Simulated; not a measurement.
Consider ZrGeSb.

Input

```
crystal:
  lattice:
    - [3.82162883, 0.0, 0.0]
    - [0.0, 3.82162883, 0.0]
    - [0.0, 0.0, 8.71515093]
  atoms:
    - { symbol: Sb, position: [0.0, 0.5, 0.38832534] }
    - { symbol: Sb, position: [0.5, 0.0, 0.61167466] }
    - { symbol: Zr, position: [0.0, 0.5, 0.75058929] }
    - { symbol: Zr, position: [0.5, 0.0, 0.24941071] }
    - { symbol: Ge, position: [0.0, 0.0, 0.0] }
    - { symbol: Ge, position: [0.5, 0.5, 0.0] }
hamiltonian:
  xc: pbe
  pseudopotentials: { kind: paw }
kpoints:
  mp_grid: { grid: [7, 7, 3] }
scf:
  occupations: { method: fermi_dirac, width: 0.05 }
output:
  forces: true
  stress: true
  eigenvalues: true
  write_density: true
  write_potential: true
  elf: true
  volumetric_format: npy
```

Command:

```sh
dft run input.yaml --threads 2 --pin off --max-ram 5120MiB --backend cpu --events-out ev --progress --plain --runs-dir out
```

Below, planes, directions and counts refer to the conventional cell (a = 3.82 Å, b = 3.82 Å, c = 8.72 Å, α = 90.00°, β = 90.00°, γ = 90.00°).

Space group P4/nmm; a cell that goes back to a database of computed crystals (as listed there, or changed since), not necessarily the ambient phase.

Computed with Kohn-Sham DFT of a periodic cell, PBE, built-in PAW.

What will maps of the valence pseudo-density and electron localisation function show?

Answer. Zr–Sb (3.16 Å): ρ at the midpoint is about 0.21 e/Å³; the ELF peaks at about 0.65 in the valence shell of Sb, 1.4 Å from its nucleus, and is about 0.45 at the midpoint.

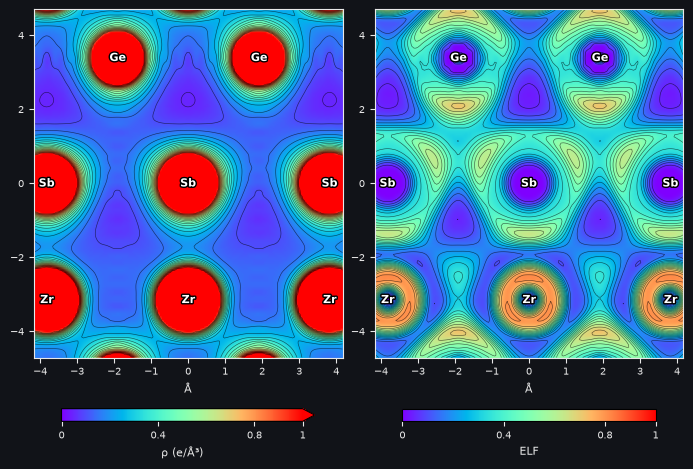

Computed valence pseudo-density and electron localisation function on the (010) plane of the conventional cell, in this order. 

In a PAW calculation such maps are meaningful between the atoms, not at the nuclei.

Timing: the PBE single point behind this (6 atoms in its input) took 2.7 s of wall time on 2 threads of Intel Xeon 6975P-C (Granite Rapids), with a peak memory of 0.55 GiB. The host was shared with other jobs. The program was a development build.
